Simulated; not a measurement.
Al₁₆N: geometry relaxation (part 1 of 3)

The run: geometry relaxation of Al₁₆N (slab, 17 atoms in the cell). Method and program: DFT PBE+D3(BJ), scalar-relativistic, plane waves, PAW, no spin polarisation.

The structure derives from an entry of the Crystallography Open Database. The input holds or restrains some coordinates. Forces given for the steps count only the free coordinates. It belongs to a series of runs on one base structure; here: N put at a bridge Al-Al site. Figures and captions count atoms from 1; the log counts them from 0 in places.

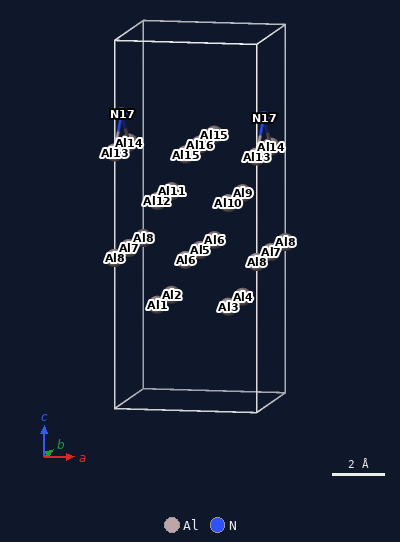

Figure 1. The input geometry (ball-and-stick view of the cell of the calculation, with the vacuum cut short, seen slightly off an axis; atoms are numbered from 1 in the order of the input). An atom can appear more than once, as a periodic image.

### Input file
```yaml
crystal:
  lattice:
    - [5.6324246418, 0.0, 0.0]
    - [0.0, 5.6324246418, 0.0]
    - [0.0, 0.0, 24.9740884882]
  atoms:
    - { symbol: Al, position: [0.25, 0.25, 0.3403527622] }
    - { symbol: Al, position: [0.25, 0.75, 0.3403527622] }
    - { symbol: Al, position: [0.75, 0.25, 0.3403527622] }
    - { symbol: Al, position: [0.75, 0.75, 0.3403527622] }
    - { symbol: Al, position: [0.5, 0.5, 0.4200899198] }
    - { symbol: Al, position: [0.5, 0.0, 0.4200899198] }
    - { symbol: Al, position: [0.0, 0.5, 0.4200899198] }
    - { symbol: Al, position: [0.0, 0.0, 0.4200899198] }
    - { symbol: Al, position: [0.75, 0.75, 0.5031613094] }
    - { symbol: Al, position: [0.75, 0.25, 0.5031613094] }
    - { symbol: Al, position: [0.25, 0.75, 0.5031613094] }
    - { symbol: Al, position: [0.25, 0.25, 0.5031613094] }
    - { symbol: Al, position: [0.0, 0.0, 0.5857962807] }
    - { symbol: Al, position: [0.0, 0.5, 0.5857962807] }
    - { symbol: Al, position: [0.5, 0.0, 0.5857962807] }
    - { symbol: Al, position: [0.5, 0.5, 0.5857962807] }
    - { symbol: "N", position: [0.0, 0.25, 0.6386510626] }
basis:
  ecutwfc: 420
kpoints:
  mp_grid: { grid: [5, 5, 1] }
hamiltonian:
  xc: pbe
  dispersion: d3bj
scf:
  occupations: { method: gaussian, width: 0.1 }
output:
  forces: true
  eigenvalues: true
  write_density: true
  write_potential: true
  elf: true
  volumetric_format: npy
relax:
  adjacent_minimum: "off"
  f_tol: 0.03
  max_steps: 70
  constraints: [{ sites: [0, 1, 2, 3, 4, 5, 6, 7] }]
efield:
  axis: 3
  dipole_correction: true
  ramp_width: 0.04
```

Hardware: 2 threads of Intel Xeon @ 2.50GHz (Skylake/Cascade Lake), 32 GiB of memory available, shared host.

Launch command:
```bash
dft run input.yaml --threads 2 --pin off --max-ram 5120MiB --backend cpu --events-out ev --progress --plain --runs-dir out
```

### What the program printed
```
Engine: dft, x86_64-unknown-linux-gnu
Pseudopotentials: kind: paw
Pseudopotential: Al, paw, valence charge 3, recommended cutoff 420 eV (normal), Al.paw
Pseudopotential: N, paw, valence charge 5, recommended cutoff 420 eV (normal), N.paw
Functional definition: PBE
  parameter kappa = 0.804
  parameter beta = 0.06672455060314922
  exchange = pbe_x(kappa = kappa, mu = beta*pi^2/3)
  correlation = pbe_c(beta = beta)
Crystal: 17 atoms, lattice volume = 792.283 Å³
Basis set: ecut = 420 eV, 15487 PW (Γ), exchange–correlation on 80×80×360 points (8 copies of the dense FFT grid, shifted against one another)
Bands: 44, of which v1, the nominal top of the filled ones, is band 27 counted from 1 (26 counted from 0)
Symmetry: 4 space group operations
Space group: Pmm2 (ITA 25), of the structure as read, at distance tolerance 9.3e-5 Å
k-points: 9 of 25
Non-local potential: Al, projectors of the file, l = 0: 2, l = 1: 2, l = 2: 1
Non-local potential: N, projectors of the file, l = 0: 2, l = 1: 2, l = 2: 1
PAW form: soft (Blöchl's): semilocal exchange-correlation on the pseudo side does not see the compensation charge
PAW one-centre angular grid: Al, 110 points (default); XC on 64 Gauss nodes
PAW one-centre angular grid: N, 110 points (default); XC on 64 Gauss nodes
Initial density: superposition of atomic densities (neutral atoms: chi_scale 0, normalization atom), corrected by the library's trained network
Initial wavefunctions: pseudopotential atomic-orbital guess
Functional: x = pbe(κ = 0.804, μ = 0.2195149727645171), c = pbe(β = 0.06672455060314922)
SCF iter   1: F=—  HF=-8983.419037 eV  |F-HF|=—  |Δ(HF+E_count)|=         —  Δρ=4.70e-3  dr2=8.23e-1  ethr=1.77e-3  p=-0.286 e·Å  D=-6.53e-2 V/Å  ΔV_dip=1.63 eV  dr2_dipole=2.96e-1  V_vac-E_F(+/−)=5.70/4.07 eV  ⟨swp⟩=11.8  Hψ=2575  notcnv=0  defer=4
efield: sawtooth ramp at fractional position 0.9695 (placed from the atoms, in the widest stretch of the axis that holds none; the zero of the levels goes with the place), width 0.0400; the density the first Hamiltonian is built on has a dipole p = -0.286 e·Å; the dipole correction subtracts the counter field D = -6.53e-2 V/Å, which shifts the + side's vacuum level by +1.63 eV against the − side's; the planar-averaged density in the ramp window peaks in size at 3.1e-6 e/Å³
preconditioner: auto → LDOS  [metal: Δε(μ)=0.033 eV  Ē_g=6.528 eV  σ=0.100 eV  W_gap=0.18  n_scr=76 (ndim 8)  ℏωp=9.6 eV  f_vac=0.551  D(μ)=7.40/eV (n_scr^D=30)  β→1.0]
SCF iter   2: F=—  HF=-8983.370704 eV  |F-HF|=—  |Δ(HF+E_count)|=   4.83e-2  Δρ=1.03e-3  dr2=1.40e-2  ethr=1.55e-3  p=-0.232 e·Å  D=-5.29e-2 V/Å  ΔV_dip=1.32 eV  dr2_dipole=5.38e-5  V_vac-E_F(+/−)=5.67/4.35 eV  ⟨swp⟩=1.1  Hψ=470  notcnv=0  defer=16
SCF iter   3: F=—  HF=-8983.382432 eV  |F-HF|=—  |Δ(HF+E_count)|=   1.17e-2  Δρ=3.00e-4  dr2=2.98e-3  ethr=2.64e-5  p=-0.238 e·Å  D=-5.45e-2 V/Å  ΔV_dip=1.36 eV  dr2_dipole=7.76e-4  V_vac-E_F(+/−)=5.68/4.32 eV  ⟨swp⟩=2.2  Hψ=559  notcnv=0  defer=32
SCF iter   4: F=—  HF=-8983.382551 eV  |F-HF|=—  |Δ(HF+E_count)|=   1.18e-4  Δρ=9.67e-5  dr2=2.19e-4  ethr=5.61e-6  p=-0.236 e·Å  D=-5.39e-2 V/Å  ΔV_dip=1.35 eV  dr2_dipole=8.65e-8  V_vac-E_F(+/−)=5.67/4.32 eV  ⟨swp⟩=2.2  Hψ=574  notcnv=0  defer=32
iter 5 did not close the SCF: its close was put off for the readings that it lacked (scf_convergence_deferred on its scf_iter line)
SCF iter   5: F=-8983.382587 eV  HF=-8983.382590 eV  |F-HF|=2.93e-6  |Δ(HF+E_count)|=   3.97e-5  Δρ=2.63e-5  dr2=1.50e-5  ethr=4.12e-7  p=-0.236 e·Å  D=-5.40e-2 V/Å  ΔV_dip=1.35 eV  dr2_dipole=2.14e-8  V_vac-E_F(+/−)=5.67/4.32 eV  ⟨swp⟩=3.1  Hψ=672  notcnv=0  defer=32
SCF iter   6: F=-8983.382596 eV  HF=-8983.382594 eV  |F-HF|=2.13e-6  |Δ(HF+E_count)|=   3.36e-6  Δρ=9.16e-6  dr2=8.60e-7  ethr=2.83e-8  p=-0.236 e·Å  D=-5.40e-2 V/Å  ΔV_dip=1.35 eV  dr2_dipole=2.78e-8  V_vac-E_F(+/−)=5.67/4.32 eV  ⟨swp⟩=30.4  Hψ=4487  notcnv=0
SCF 1 converged in 6 iterations: F = -8983.382596 eV  dr2 = 8.60e-7
  greatest PAW one-centre occupation: 0.823 electrons in one spin orbital (limit 2), on the N atom at site 16 (counted from 0), in its partial waves of l = 0
relax step   1: F+E_penalty+E_count = -8983.38259566 eV  Δ(F+E_penalty+E_count) = +0.000e0 eV  max|allowed force component| = 2.301e0 eV/Å  Δτ_max = 0.0000 Å  (6 SCF iters, dr2 threshold 2.25e-5 eV, accepted)
Initial density: handed on by an earlier stage of this run
Initial wavefunctions: those handed on with the density
iter 1 solved again at ethr=7.62e-4 eV; its pass at ethr=3.10e-3 eV (dr2=4.04e-1 eV) is discarded
SCF iter   1: F=—  HF=-8983.609610 eV  |F-HF|=—  |Δ(HF+E_count)|=         —  Δρ=4.53e-3  dr2=4.34e-1  ethr=7.62e-4  p=-0.236 e·Å  D=-5.40e-2 V/Å  ΔV_dip=1.35 eV  dr2_dipole=5.66e-2  V_vac-E_F(+/−)=5.69/4.34 eV  ⟨swp⟩=1.0  Hψ=1413  notcnv=0  defer=74
efield: sawtooth ramp at fractional position 0.9695 (handed on by an earlier solve), width 0.0400; the density the first Hamiltonian is built on has a dipole p = -0.236 e·Å; the dipole correction subtracts the counter field D = -5.40e-2 V/Å, which shifts the + side's vacuum level by +1.35 eV against the − side's; the planar-averaged density in the ramp window peaks in size at 1.8e-7 e/Å³
eigensolver tolerance schedule calibrated: the retry pair's looser diagonalisation under-reported the residual by θ = 0.07 (0.11/decade); ethr = c·dr2/N_el runs at the constant in force after the calibration composes with the one it found (an armed cap, an earlier calibration), c = 7.7e-2
preconditioner: auto → LDOS  [metal: Δε(μ)=0.019 eV  Ē_g=6.557 eV  σ=0.100 eV  W_gap=0.11  n_scr=76 (ndim 8)  ℏωp=9.6 eV  f_vac=0.547  D(μ)=9.05/eV (n_scr^D=38)  β→1.0]
SCF iter   2: F=—  HF=-8983.565476 eV  |F-HF|=—  |Δ(HF+E_count)|=   4.41e-2  Δρ=9.74e-4  dr2=1.67e-2  ethr=6.31e-4  p=-0.212 e·Å  D=-4.85e-2 V/Å  ΔV_dip=1.21 eV  dr2_dipole=3.88e-3  V_vac-E_F(+/−)=5.54/4.33 eV  ⟨swp⟩=2.0  Hψ=610  notcnv=0  defer=74
SCF iter   3: F=—  HF=-8983.572850 eV  |F-HF|=—  |Δ(HF+E_count)|=   7.37e-3  Δρ=4.26e-4  dr2=3.77e-3  ethr=2.43e-5  p=-0.215 e·Å  D=-4.92e-2 V/Å  ΔV_dip=1.23 eV  dr2_dipole=5.85e-4  V_vac-E_F(+/−)=5.56/4.33 eV  ⟨swp⟩=2.0  Hψ=558  notcnv=0  defer=74
SCF iter   4: F=—  HF=-8983.572524 eV  |F-HF|=—  |Δ(HF+E_count)|=   3.26e-4  Δρ=9.35e-5  dr2=2.56e-4  ethr=5.48e-6  p=-0.215 e·Å  D=-4.90e-2 V/Å  ΔV_dip=1.22 eV  dr2_dipole=1.74e-5  V_vac-E_F(+/−)=5.55/4.33 eV  ⟨swp⟩=2.0  Hψ=612  notcnv=0  defer=74
SCF iter   5: F=-8983.572501 eV  HF=-8983.572499 eV  |F-HF|=2.15e-6  |Δ(HF+E_count)|=   2.48e-5  Δρ=3.15e-5  dr2=1.74e-5  ethr=1.45e-7  p=-0.215 e·Å  D=-4.90e-2 V/Å  ΔV_dip=1.22 eV  dr2_dipole=1.53e-7  V_vac-E_F(+/−)=5.55/4.33 eV  ⟨swp⟩=29.3  Hψ=4917  notcnv=0
SCF 2 converged in 5 iterations: F = -8983.572501 eV  dr2 = 1.74e-5
  greatest PAW one-centre occupation: 0.821 electrons in one spin orbital (limit 2), on the N atom at site 16 (counted from 0), in its partial waves of l = 0
relax step   2: F+E_penalty+E_count = -8983.57250123 eV  Δ(F+E_penalty+E_count) = -1.899e-1 eV  max|allowed force component| = 1.543e0 eV/Å  Δτ_max = 0.0876 Å  (5 SCF iters, dr2 threshold 1.00e-4 eV, accepted)
iter 1 solved again at ethr=1.70e-3 eV; its pass at ethr=3.10e-3 eV (dr2=9.00e-1 eV) is discarded
SCF iter   1: F=—  HF=-8983.829687 eV  |F-HF|=—  |Δ(HF+E_count)|=         —  Δρ=8.30e-3  dr2=9.78e-1  ethr=1.70e-3  p=-0.215 e·Å  D=-4.90e-2 V/Å  ΔV_dip=1.22 eV  dr2_dipole=7.96e-2  V_vac-E_F(+/−)=5.60/4.37 eV  ⟨swp⟩=1.0  Hψ=1455  notcnv=0  defer=82
efield: sawtooth ramp at fractional position 0.9695 (handed on by an earlier solve), width 0.0400; the density the first Hamiltonian is built on has a dipole p = -0.215 e·Å; the dipole correction subtracts the counter field D = -4.90e-2 V/Å, which shifts the + side's vacuum level by +1.22 eV against the − side's; the planar-averaged density in the ramp window peaks in size at 3.0e-7 e/Å³
preconditioner: auto → LDOS  [metal: Δε(μ)=0.021 eV  Ē_g=6.645 eV  σ=0.100 eV  W_gap=0.12  n_scr=76 (ndim 8)  ℏωp=9.6 eV  f_vac=0.551  D(μ)=8.86/eV (n_scr^D=38)  β→1.0]
SCF iter   2: F=—  HF=-8983.689063 eV  |F-HF|=—  |Δ(HF+E_count)|=   1.41e-1  Δρ=2.53e-3  dr2=5.15e-2  ethr=1.70e-3  p=-0.161 e·Å  D=-3.69e-2 V/Å  ΔV_dip=0.92 eV  dr2_dipole=5.36e-5  V_vac-E_F(+/−)=5.28/4.36 eV  ⟨swp⟩=2.0  Hψ=620  notcnv=0  defer=82
SCF iter   3: F=—  HF=-8983.694648 eV  |F-HF|=—  |Δ(HF+E_count)|=   5.58e-3  Δρ=7.51e-4  dr2=9.62e-3  ethr=9.72e-5  p=-0.178 e·Å  D=-4.07e-2 V/Å  ΔV_dip=1.02 eV  dr2_dipole=1.07e-3  V_vac-E_F(+/−)=5.37/4.36 eV  ⟨swp⟩=2.0  Hψ=694  notcnv=0  defer=85
SCF iter   4: F=—  HF=-8983.694040 eV  |F-HF|=—  |Δ(HF+E_count)|=   6.08e-4  Δρ=1.94e-4  dr2=7.38e-4  ethr=1.81e-5  p=-0.176 e·Å  D=-4.03e-2 V/Å  ΔV_dip=1.01 eV  dr2_dipole=1.34e-4  V_vac-E_F(+/−)=5.36/4.36 eV  ⟨swp⟩=2.0  Hψ=563  notcnv=0  defer=85
SCF iter   5: F=-8983.694044 eV  HF=-8983.694048 eV  |F-HF|=3.92e-6  |Δ(HF+E_count)|=   8.44e-6  Δρ=2.93e-5  dr2=1.60e-5  ethr=1.89e-7  p=-0.176 e·Å  D=-4.03e-2 V/Å  ΔV_dip=1.01 eV  dr2_dipole=2.45e-6  V_vac-E_F(+/−)=5.36/4.36 eV  ⟨swp⟩=26.9  Hψ=4894  notcnv=0
SCF 3 converged in 5 iterations: F = -8983.694044 eV  dr2 = 1.60e-5
  greatest PAW one-centre occupation: 0.819 electrons in one spin orbital (limit 2), on the N atom at site 16 (counted from 0), in its partial waves of l = 0
relax step   3: F+E_penalty+E_count = -8983.69404408 eV  Δ(F+E_penalty+E_count) = -1.215e-1 eV  max|allowed force component| = 4.234e-1 eV/Å  Δτ_max = 0.1693 Å  (5 SCF iters, dr2 threshold 1.00e-4 eV, accepted)
iter 1 solved again at ethr=1.01e-4 eV; its pass at ethr=3.10e-3 eV (dr2=5.38e-2 eV) is discarded
SCF iter   1: F=—  HF=-8983.728436 eV  |F-HF|=—  |Δ(HF+E_count)|=         —  Δρ=1.81e-3  dr2=5.80e-2  ethr=1.01e-4  p=-0.176 e·Å  D=-4.03e-2 V/Å  ΔV_dip=1.01 eV  dr2_dipole=2.69e-3  V_vac-E_F(+/−)=5.37/4.37 eV  ⟨swp⟩=2.3  Hψ=1578  notcnv=0  defer=81
efield: sawtooth ramp at fractional position 0.9695 (handed on by an earlier solve), width 0.0400; the density the first Hamiltonian is built on has a dipole p = -0.176 e·Å; the dipole correction subtracts the counter field D = -4.03e-2 V/Å, which shifts the + side's vacuum level by +1.01 eV against the − side's; the planar-averaged density in the ramp window peaks in size at 1.9e-7 e/Å³
preconditioner: auto → LDOS  [metal: Δε(μ)=0.041 eV  Ē_g=6.578 eV  σ=0.100 eV  W_gap=0.23  n_scr=76 (ndim 8)  ℏωp=9.6 eV  f_vac=0.548  D(μ)=9.23/eV (n_scr^D=38)  β→1.0]
SCF iter   2: F=—  HF=-8983.717785 eV  |F-HF|=—  |Δ(HF+E_count)|=   1.07e-2  Δρ=9.03e-4  dr2=1.28e-2  ethr=1.01e-4  p=-0.178 e·Å  D=-4.06e-2 V/Å  ΔV_dip=1.01 eV  dr2_dipole=7.24e-4  V_vac-E_F(+/−)=5.38/4.37 eV  ⟨swp⟩=2.0  Hψ=557  notcnv=0  defer=81
SCF iter   3: F=—  HF=-8983.718389 eV  |F-HF|=—  |Δ(HF+E_count)|=   6.04e-4  Δρ=2.56e-4  dr2=1.82e-3  ethr=2.41e-5  p=-0.174 e·Å  D=-3.97e-2 V/Å  ΔV_dip=0.99 eV  dr2_dipole=3.53e-4  V_vac-E_F(+/−)=5.36/4.37 eV  ⟨swp⟩=2.0  Hψ=574  notcnv=0  defer=81
SCF iter   4: F=—  HF=-8983.718441 eV  |F-HF|=—  |Δ(HF+E_count)|=   5.25e-5  Δρ=7.15e-5  dr2=1.32e-4  ethr=3.43e-6  p=-0.174 e·Å  D=-3.97e-2 V/Å  ΔV_dip=0.99 eV  dr2_dipole=2.82e-5  V_vac-E_F(+/−)=5.36/4.37 eV  ⟨swp⟩=2.3  Hψ=542  notcnv=0  defer=81
SCF iter   5: F=-8983.718445 eV  HF=-8983.718447 eV  |F-HF|=1.05e-6  |Δ(HF+E_count)|=   5.50e-6  Δρ=1.08e-5  dr2=3.74e-6  ethr=2.54e-8  p=-0.174 e·Å  D=-3.97e-2 V/Å  ΔV_dip=0.99 eV  dr2_dipole=4.80e-7  V_vac-E_F(+/−)=5.36/4.37 eV  ⟨swp⟩=26.3  Hψ=4730  notcnv=0
SCF 4 converged in 5 iterations: F = -8983.718445 eV  dr2 = 3.74e-6
  greatest PAW one-centre occupation: 0.818 electrons in one spin orbital (limit 2), on the N atom at site 16 (counted from 0), in its partial waves of l = 0
relax step   4: F+E_penalty+E_count = -8983.71844550 eV  Δ(F+E_penalty+E_count) = -2.440e-2 eV  max|allowed force component| = 1.219e-1 eV/Å  Δτ_max = 0.1026 Å  (5 SCF iters, dr2 threshold 1.35e-5 eV, accepted)
SCF iter   1: F=—  HF=-8983.719899 eV  |F-HF|=—  |Δ(HF+E_count)|=         —  Δρ=5.56e-4  dr2=4.40e-3  ethr=2.26e-5  p=-0.174 e·Å  D=-3.97e-2 V/Å  ΔV_dip=0.99 eV  dr2_dipole=3.22e-4  V_vac-E_F(+/−)=5.36/4.37 eV  ⟨swp⟩=2.0  Hψ=855  notcnv=0  defer=78
efield: sawtooth ramp at fractional position 0.9695 (handed on by an earlier solve), width 0.0400; the density the first Hamiltonian is built on has a dipole p = -0.174 e·Å; the dipole correction subtracts the counter field D = -3.97e-2 V/Å, which shifts the + side's vacuum level by +0.99 eV against the − side's; the planar-averaged density in the ramp window peaks in size at 1.1e-7 e/Å³
preconditioner: auto → LDOS  [metal: Δε(μ)=0.032 eV  Ē_g=6.569 eV  σ=0.100 eV  W_gap=0.18  n_scr=76 (ndim 8)  ℏωp=9.6 eV  f_vac=0.549  D(μ)=9.14/eV (n_scr^D=38)  β→1.0]
SCF iter   2: F=—  HF=-8983.719035 eV  |F-HF|=—  |Δ(HF+E_count)|=   8.65e-4  Δρ=1.95e-4  dr2=4.12e-4  ethr=8.30e-6  p=-0.178 e·Å  D=-4.06e-2 V/Å  ΔV_dip=1.01 eV  dr2_dipole=1.84e-5  V_vac-E_F(+/−)=5.38/4.37 eV  ⟨swp⟩=2.0  Hψ=703  notcnv=0  defer=79
SCF iter   3: F=—  HF=-8983.719841 eV  |F-HF|=—  |Δ(HF+E_count)|=   8.06e-4  Δρ=5.86e-5  dr2=6.30e-5  ethr=7.78e-7  p=-0.177 e·Å  D=-4.04e-2 V/Å  ΔV_dip=1.01 eV  dr2_dipole=4.38e-6  V_vac-E_F(+/−)=5.38/4.37 eV  ⟨swp⟩=2.0  Hψ=556  notcnv=0  defer=79
SCF iter   4: F=—  HF=-8983.719853 eV  |F-HF|=—  |Δ(HF+E_count)|=   1.19e-5  Δρ=1.78e-5  dr2=6.74e-6  ethr=1.19e-7  p=-0.177 e·Å  D=-4.05e-2 V/Å  ΔV_dip=1.01 eV  dr2_dipole=1.10e-6  V_vac-E_F(+/−)=5.38/4.37 eV  ⟨swp⟩=2.3  Hψ=611  notcnv=0  defer=79
SCF iter   5: F=-8983.719855 eV  HF=-8983.719855 eV  |F-HF|=1.59e-7  |Δ(HF+E_count)|=   1.87e-6  Δρ=2.98e-6  dr2=3.55e-7  ethr=2.11e-9  p=-0.177 e·Å  D=-4.05e-2 V/Å  ΔV_dip=1.01 eV  dr2_dipole=9.59e-8  V_vac-E_F(+/−)=5.38/4.37 eV  ⟨swp⟩=22.3  Hψ=3938  notcnv=0
SCF 5 converged in 5 iterations: F = -8983.719855 eV  dr2 = 3.55e-7
relax step   5: F+E_penalty+E_count = -8983.71985475 eV  Δ(F+E_penalty+E_count) = -1.409e-3 eV  max|allowed force component| = 1.127e-2 eV/Å  Δτ_max = 0.0119 Å  (5 SCF iters, dr2 threshold 1.12e-6 eV, accepted)
iter 1 solved again at ethr=8.43e-10 eV; its pass at ethr=3.10e-3 eV (dr2=4.47e-7 eV) is discarded
SCF iter   1: F=—  HF=-8983.719132 eV  |F-HF|=—  |Δ(HF+E_count)|=         —  Δρ=3.37e-6  dr2=4.52e-7  ethr=8.43e-10  p=-0.177 e·Å  D=-4.05e-2 V/Å  ΔV_dip=1.01 eV  dr2_dipole=1.21e-7  V_vac-E_F(+/−)=5.38/4.37 eV  ⟨swp⟩=1.0  Hψ=1008  notcnv=0
efield: sawtooth ramp at fractional position 0.9695 (handed on by an earlier solve), width 0.0400; the density the first Hamiltonian is built on has a dipole p = -0.177 e·Å; the dipole correction subtracts the counter field D = -4.05e-2 V/Å, which shifts the + side's vacuum level by +1.01 eV against the − side's; the planar-averaged density in the ramp window peaks in size at 1.2e-7 e/Å³
preconditioner: auto → LDOS  [metal: Δε(μ)=0.031 eV  Ē_g=6.571 eV  σ=0.100 eV  W_gap=0.17  n_scr=76 (ndim 8)  ℏωp=9.6 eV  f_vac=0.549  D(μ)=9.20/eV (n_scr^D=38)  β→1.0]
SCF iter   2: F=—  HF=-8983.719855 eV  |F-HF|=—  |Δ(HF+E_count)|=   7.23e-4  Δρ=2.10e-6  dr2=8.22e-8  ethr=1.89e-10  p=-0.177 e·Å  D=-4.05e-2 V/Å  ΔV_dip=1.01 eV  dr2_dipole=2.39e-9  V_vac-E_F(+/−)=5.38/4.37 eV  ⟨swp⟩=11.2  Hψ=2908  notcnv=0
SCF iter   3: F=-8983.719855 eV  HF=-8983.719855 eV  |F-HF|=2.67e-8  |Δ(HF+E_count)|=   3.03e-8  Δρ=7.10e-7  dr2=1.48e-8  ethr=1.55e-10  p=-0.177 e·Å  D=-4.05e-2 V/Å  ΔV_dip=1.01 eV  dr2_dipole=3.12e-9  V_vac-E_F(+/−)=5.38/4.37 eV  ⟨swp⟩=9.1  Hψ=2665  notcnv=0
SCF 6 converged in 3 iterations: F = -8983.719855 eV  dr2 = 1.48e-8
relax step   6: F+E_penalty+E_count = -8983.71985513 eV  Δ(F+E_penalty+E_count) = -3.780e-7 eV  max|allowed force component| = 1.146e-2 eV/Å  Δτ_max = 0.0000 Å  (3 SCF iters, accepted)
```

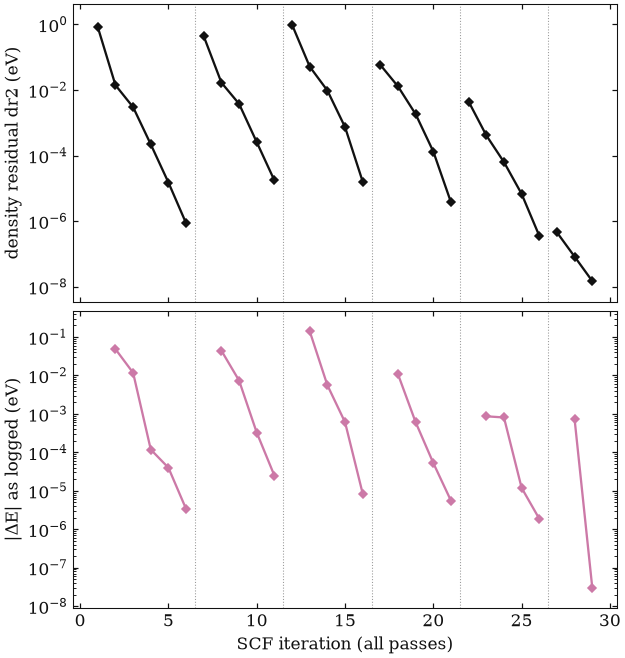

Figure 2. Convergence of the self-consistent field: density residual dr2 and size of the energy change against the SCF iteration. The dotted lines part the SCF passes of the relaxation: geometry steps, rejected trials and re-solves on a re-selected basis. The 6 passes take 3 to 6 iterations each, 29 in all.

Time and hardware: the PBE+D3(BJ) relaxation behind this (17 atoms in its input) needed 1.9 min of wall time on 2 threads of Intel Xeon Platinum 8259CL (Skylake/Cascade Lake). The machine was shared, so the time is rough. The program was a development build.
